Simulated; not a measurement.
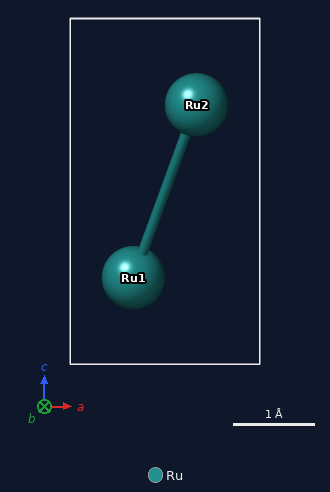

Fig. 1: The structure (ball-and-stick view of the cell of the calculation, along the b axis; atoms are numbered from 1 in the order of the input). Near neighbours in the crystal (not all of them lie inside the picture): Ru has 12 Ru at 2.65 to 2.71 Å.

# Ru: a changed input and its effect

System: Ru (2 atoms in the cell).
Method of run A: DFT PBE, scalar-relativistic, plane waves, PAW, no spin polarisation.

The structure derives from an entry of the Crystallography Open Database. Text and figures count atoms from 1; the logs count them from 0 in places.

Input file, run A:
```yaml
crystal:
  lattice:
    - [2.7058, 0.0, 0.0]
    - [-1.3529, 2.3432915376, 0.0]
    - [0.0, 0.0, 4.2819]
  atoms:
    - { symbol: Ru, position: [0.3333333333, 0.6666666667, 0.25] }
    - { symbol: Ru, position: [0.6666666667, 0.3333333333, 0.75] }
basis:
  ecutwfc: 420
kpoints:
  mp_grid: { grid: [9, 9, 4] }
hamiltonian:
  xc: pbe
scf:
  occupations: { method: gaussian, width: 0.1 }
output:
  forces: true
  stress: true
  eigenvalues: true
```

Command:
```bash
dft run input.yaml --threads 1 --pin off --max-ram 2560MiB --backend cpu --events-out ev --progress --plain --runs-dir out
```

Hardware: 1 thread of Arm Neoverse V2, 112 GiB of memory available, shared host.

Output, shortened to warnings, some set-up lines, iterations and results (run A):
```
Basis set: ecut = 420 eV, 537 PW (Γ), exchange–correlation on 40×40×60 points (8 copies of the dense FFT grid, shifted against one another)
Symmetry: 24 space group operations
k-points: 36 of 324
Initial density: superposition of atomic densities (neutral atoms: chi_scale 0, normalization atom), corrected by the library's trained network
[...]
SCF iter   1: F=—  HF=-11757.361708 eV  |F-HF|=—  |Δ(HF+E_count)|=         —  Δρ=6.61e-3  dr2=2.40e-3  ethr=1.77e-3  ⟨swp⟩=5.0  Hψ=2798  notcnv=0
SCF iter   2: F=—  HF=-11757.364194 eV  |F-HF|=—  |Δ(HF+E_count)|=   2.49e-3  Δρ=3.87e-3  dr2=8.43e-4  ethr=7.50e-6  ⟨swp⟩=2.0  Hψ=1564  notcnv=0
SCF iter   3: F=—  HF=-11757.365254 eV  |F-HF|=—  |Δ(HF+E_count)|=   1.06e-3  Δρ=2.53e-4  dr2=4.39e-6  ethr=2.64e-6  ⟨swp⟩=2.1  Hψ=980  notcnv=0
SCF iter   4: F=—  HF=-11757.365221 eV  |F-HF|=—  |Δ(HF+E_count)|=   3.23e-5  Δρ=1.05e-4  dr2=5.06e-7  ethr=1.37e-8  ⟨swp⟩=2.0  Hψ=1298  notcnv=0
SCF iter   5: F=-11757.365222 eV  HF=-11757.365222 eV  |F-HF|=3.97e-8  |Δ(HF+E_count)|=   8.69e-7  Δρ=1.70e-5  dr2=5.30e-8  ethr=1.58e-9  ⟨swp⟩=2.0  Hψ=1210  notcnv=0
SCF iter   6: F=-11757.365222 eV  HF=-11757.365222 eV  |F-HF|=1.43e-9  |Δ(HF+E_count)|=   1.57e-8  Δρ=3.16e-6  dr2=2.10e-9  ethr=1.66e-10  ⟨swp⟩=2.3  Hψ=2659  notcnv=0
SCF 1 converged in 6 iterations: F = -11757.365222 eV  dr2 = 2.10e-9
SCF converged after 6 iterations
Free energy (F): -11757.365222 eV
Harris-Foulkes:  -11757.365222 eV  (|F-HF|=1.43e-9)
Internal energy: -11757.354141 eV  (E = F + TS)
E sigma→0 (E₀):  -11757.359681 eV
Entropy (-TS):   -0.011082 eV (-5.541 meV/atom)
Fermi energy:    23.702104 eV
--- Per-component energies (eV) ---
  E_band       = -105.996406
  E_kinetic    = 1028.832212
  E_local      = -2514.999978  (includes V_loc(G=0)·N_el)
  E_nonlocal   = 685.885854
  E_hartree    = 808.190848
  E_xc         = -381.446220
  E_vxc        = -478.934962  (∫ρ·V_xc dr)
  E_paw        = -6921.361197  (= ΣΔE_a)
  E_vpaw       = -443.158286  (= ΣTr[D̂ρ^β])
  E_aug_tail   = -0.000388  (compensation charges beyond the density's cutoff)
  E_ewald      = -4462.455271
  E_smearing   = -0.011082  (= −TS)
  E_closure    = 0.000000  (closes the sum)
  Σ components = -11757.365222   (vs F -11757.365222, Δ=0.00e0)
--- Forces (eV/Å), atoms counted from 1 ---
  atom   1  Ru    -0.00000000    -0.00000000     0.00000000
  atom   2  Ru     0.00000000     0.00000000    -0.00000000
  max |Σ_I F_I| component: 1.85e-17 eV/Å
--- Stress (GPa, compression-positive) ---
        5.511987       0.000000      -0.000000
        0.000000       5.511987      -0.000000
       -0.000000      -0.000000       2.994494
  P = ⅓ Tr σ = 4.6728 GPa (46.728 kbar)
```

For run B the input was changed thus:
```diff
-  mp_grid: { grid: [9, 9, 4] }
+  mp_grid: { grid: [18, 18, 10] }
+  populations: true
```

Predict how the results change.

The free energy of run B is 4.9 meV per atom lower, which measures how much it depends on this numerical setting. The pressure goes from 4.67 to 4.47 GPa. The number of SCF iterations is the same. The irreducible k-points go from 36 to 222.

Output, shortened to warnings, some set-up lines, iterations and results (run B):
```
Basis set: ecut = 420 eV, 537 PW (Γ), exchange–correlation on 40×40×60 points (8 copies of the dense FFT grid, shifted against one another)
Symmetry: 24 space group operations
k-points: 222 of 3240
Initial density: superposition of atomic densities (neutral atoms: chi_scale 0, normalization atom), corrected by the library's trained network
[...]
SCF iter   1: F=—  HF=-11757.371435 eV  |F-HF|=—  |Δ(HF+E_count)|=         —  Δρ=6.53e-3  dr2=2.26e-3  ethr=1.77e-3  ⟨swp⟩=5.0  Hψ=17144  notcnv=0
SCF iter   2: F=—  HF=-11757.373993 eV  |F-HF|=—  |Δ(HF+E_count)|=   2.56e-3  Δρ=3.85e-3  dr2=8.27e-4  ethr=7.08e-6  ⟨swp⟩=2.0  Hψ=9690  notcnv=0
SCF iter   3: F=—  HF=-11757.375086 eV  |F-HF|=—  |Δ(HF+E_count)|=   1.09e-3  Δρ=2.69e-4  dr2=3.25e-6  ethr=2.59e-6  ⟨swp⟩=2.1  Hψ=6024  notcnv=0
SCF iter   4: F=—  HF=-11757.375054 eV  |F-HF|=—  |Δ(HF+E_count)|=   3.25e-5  Δρ=1.08e-4  dr2=6.04e-7  ethr=1.02e-8  ⟨swp⟩=2.0  Hψ=7973  notcnv=0
SCF iter   5: F=—  HF=-11757.375054 eV  |F-HF|=—  |Δ(HF+E_count)|=   8.29e-7  Δρ=2.94e-5  dr2=1.68e-7  ethr=1.89e-9  ⟨swp⟩=2.0  Hψ=7959  notcnv=0
SCF iter   6: F=-11757.375054 eV  HF=-11757.375054 eV  |F-HF|=2.95e-10  |Δ(HF+E_count)|=   5.56e-8  Δρ=3.15e-6  dr2=1.52e-9  ethr=3.13e-10  ⟨swp⟩=4.7  Hψ=14859  notcnv=0
SCF 1 converged in 6 iterations: F = -11757.375054 eV  dr2 = 1.52e-9
SCF converged after 6 iterations
Free energy (F): -11757.375054 eV
Harris-Foulkes:  -11757.375054 eV  (|F-HF|=2.95e-10)
Internal energy: -11757.365962 eV  (E = F + TS)
E sigma→0 (E₀):  -11757.370508 eV
Entropy (-TS):   -0.009092 eV (-4.546 meV/atom)
Fermi energy:    23.522031 eV
--- Per-component energies (eV) ---
  E_band       = -105.886505
  E_kinetic    = 1028.904994
  E_local      = -2515.225295  (includes V_loc(G=0)·N_el)
  E_nonlocal   = 685.917631
  E_hartree    = 808.326312
  E_xc         = -381.452585
  E_vxc        = -478.943154  (∫ρ·V_xc dr)
  E_paw        = -6921.381360  (= ΣΔE_a)
  E_vpaw       = -443.190794  (= ΣTr[D̂ρ^β])
  E_aug_tail   = -0.000388  (compensation charges beyond the density's cutoff)
  E_ewald      = -4462.455271
  E_smearing   = -0.009092  (= −TS)
  E_closure    = -0.000000  (closes the sum)
  Σ components = -11757.375054   (vs F -11757.375054, Δ=0.00e0)
--- Forces (eV/Å), atoms counted from 1 ---
  atom   1  Ru     0.00000000    -0.00000000     0.00000000
  atom   2  Ru     0.00000000     0.00000000    -0.00000000
  max |Σ_I F_I| component: 4.63e-18 eV/Å
--- Stress (GPa, compression-positive) ---
        4.637103       0.000000      -0.000000
        0.000000       4.637103      -0.000000
       -0.000000      -0.000000       4.137294
  P = ⅓ Tr σ = 4.4705 GPa (44.705 kbar)
--- Löwdin populations: 2 sites ---
  site symbol       q [e]
     0     Ru     15.9100
     1     Ru     15.9100
  spilling = 0.005623 (of n_electrons = 32.000000)
```

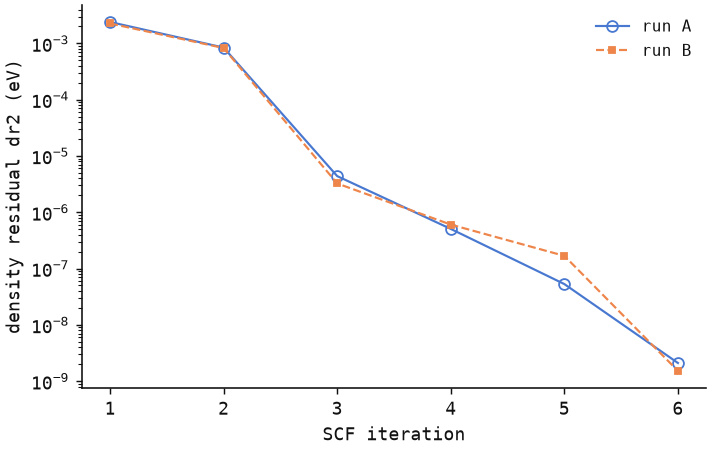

Fig. 2: Convergence of the two runs: density residual dr2 against the SCF iteration. Run A takes 6 iterations in all, and run B takes 6.

The two runs side by side:

| quantity | run A | run B |
| --- | --- | --- |
| outcome | converged | converged |
| free energy per atom (eV) | −5878.6826 | −5878.6875 |
| energy per atom, smearing taken to zero (eV) | −5878.6798 | −5878.6853 |
| gap on the mesh (eV) | 0.00 | 0.00 |
| pressure (GPa) | 4.67 | 4.47 |
| largest force (eV/Å) | 0.000 | 0.000 |
| SCF iterations | 6 | 6 |
| irreducible k-points | 36 | 222 |
| plane waves at Γ | 537 | 537 |
| wall time (shared host) | 0.92 s | 5.8 s |
